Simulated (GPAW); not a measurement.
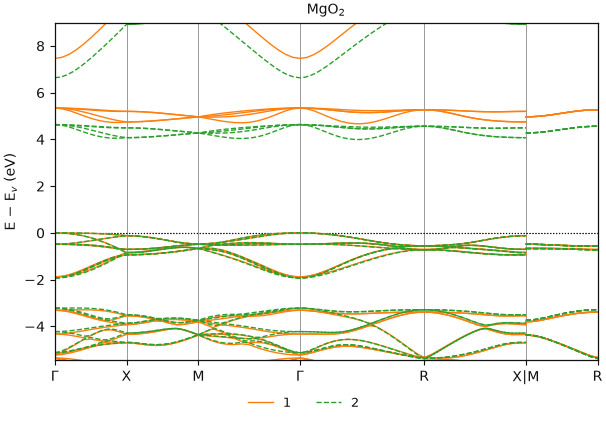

Band structures of MgO2, space group Pa-3, 12 atoms in the cell (cubic a = 4.829 Å), by two methods on the same cell. Each is counted from its own valence-band top.

### Which curve is which? The methods: PBE, SCAN.

1 is SCAN; 2 is PBE. SCAN gives a gap of 4.67 eV along the path and PBE gives a gap of 3.99 eV along the path.

Settings. SCAN: GPAW PAW data sets (gpaw-data 1.2.1), no spin polarisation, no spin-orbit coupling, 4×4×4 k mesh, 800 eV cutoff, Fermi-Dirac smearing of 0.05 eV (GPAW 26.7.0). PBE: GPAW PAW data sets (gpaw-data 1.2.1), no spin polarisation, no spin-orbit coupling, 4×4×4 k mesh, Fermi-Dirac smearing of 0.05 eV (GPAW).

The k mesh is coarse. LDA, GGA and most meta-GGA functionals understate gaps. The cell is a database's computed one. SCAN: the PAW data sets were made with another functional.

Wall-clock times with 12 atoms in the input: SCAN band structure, 9 min on one thread of Intel Xeon 6975P-C (Granite Rapids); PBE band structure, 28 min on one thread of Arm Neoverse V1. Each time covers all that its run computed. The hosts were shared, so the times are rough.
